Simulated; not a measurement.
System: rocksalt NaI, space group Fm-3m (No. 225), 2 atoms in the primitive cell, relaxed with r2SCAN; unstrained, cubic a = 6.459 Å. All lengths are scaled by the strain listed; symmetry fixes the atoms. Points keep the names and reduced coordinates of the unstrained primitive cell. Computed with an electronic-structure code: PBE, built-in PAW set, no spin polarisation, no spin-orbit coupling, 8×8×8 k mesh, 420 eV cutoff.

At 0 % the lowest conduction levels at the points plotted lie 3.66 eV (Γ), 4.51 eV (X), 5.10 eV (L) and 5.22 eV (U) above the valence top at Γ.

### How does each level move from 0 % to +5.45 %?

Γ falls by 0.37 eV, X falls by 0.15 eV, L falls by 0.06 eV and U falls by 0.16 eV. Straight lines through the points have slopes of −68 at Γ, −27 at X, −12 at L and −31 at U (meV for each 1 % of strain). The lowest is the one at Γ, over the whole range, so among these points the gap stays direct.

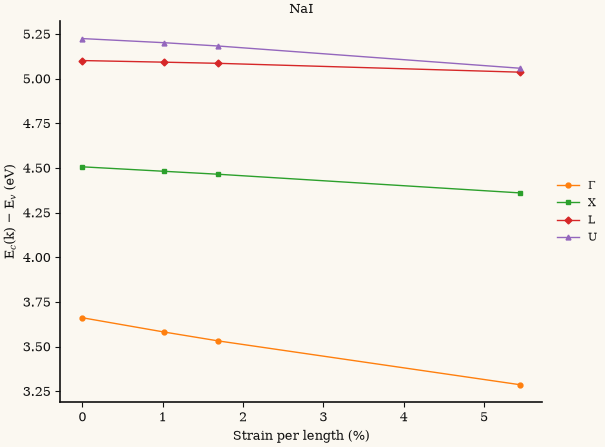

Lowest conduction level at each named k point, counted from the valence-band top at Γ. The names follow the standardised cell of this lattice; in reduced coordinates of the cell that was run, X is (0.5, 0, 0.5), L is (0.5, 0.5, 0.5) and U is (0.625, 0.25, 0.625).

| strain | Γ (eV) | X (eV) | L (eV) | U (eV) |
| --- | --- | --- | --- | --- |
| 0 % | 3.66 | 4.51 | 5.10 | 5.22 |
| +1.02 % | 3.58 | 4.48 | 5.09 | 5.20 |
| +1.69 % | 3.53 | 4.46 | 5.09 | 5.18 |
| +5.45 % | 3.29 | 4.36 | 5.04 | 5.06 |

Spin-orbit coupling is left out, which matters for I. LDA, GGA and most meta-GGA functionals understate gaps.

Cost: 4 timed runs behind this (PBE single point; inputs of 2 atoms) needed 0.93 to 1.9 s of wall time each, on 4 threads of Arm Neoverse N1 or Arm Neoverse V1. Launch command: `dft run input.yaml --threads 4 --pin off --max-ram 5529MiB --backend cpu --events-out ev --progress --plain --runs-dir out`. The hosts were shared, so the times are rough. The program was a development build.
